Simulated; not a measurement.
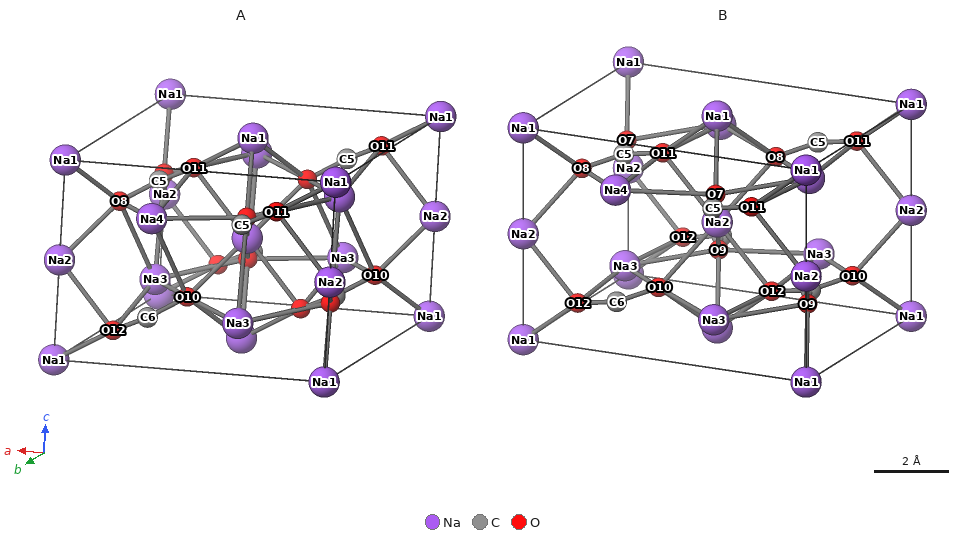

Two geometries of solid Na$_{2}$CO$_{3}$ (built on the database structure type), drawn at one scale. One is the start of a relaxation, the other its converged end. Style: ball-and-stick. Shown: the conventional cell (2 times the calculation's cell), from a free direction. Lengths and directions refer to the drawn axes.

Level of theory: DFT, PBEsol, plane waves, PAW. Set-up: plane-wave cutoff 420 eV; k-point mesh 6 × 6 × 4; occupations fermi dirac; smearing width 0.03 eV; no spin polarisation; cell and atoms relaxed; force threshold 0.01 eV/Å; at most 120 steps.

Q: Which geometry has the lower energy?

A: Structure A is the relaxed one. The largest moves relative to the cell, 0.27 Å, are those of O11 and O12. O11 goes along [1 0 2]. Largest moves by element: O 0.27 Å, Na 0.16 Å, C 0.06 Å. Cell: a 9.177 → 8.842 Å (−3.6 %), b 5.285 → 5.282 Å (−0.1 %), c 6.285 → 6.025 Å (−4.1 %), β 95.7° → 102.7°. Volume −9.5 %. Among the contacts that change: Na3–O7 3.407 → 2.891 Å, Na3–O11 2.914 → 2.558 Å, Na2–Na3 3.449 → 3.225 Å, Na1–Na3 3.190 → 2.991 Å. Bond angles that change, for instance: Na1–O11–C5 154.4° → 175.5°, Na2–O11–C5 122.1° → 105.5°, Na4–O11–Na4 171.6° → 155.7°. The space group stays C2/m (No. 12). The energy falls by 18.9 meV per atom in 11 accepted moves (14 points after the start). The largest force component goes from 0.44 to 0.0043 eV/Å. The pressure goes from −3.01 to −0.01 GPa. The SCF was repeated 3 times at an unchanged geometry on a basis and grid sized afresh for the cell, which shifted the energy by 1.8 meV per atom at most. The run took 78 s on 4 threads of Arm Neoverse V1 (shared host), peak memory 0.65 GiB.
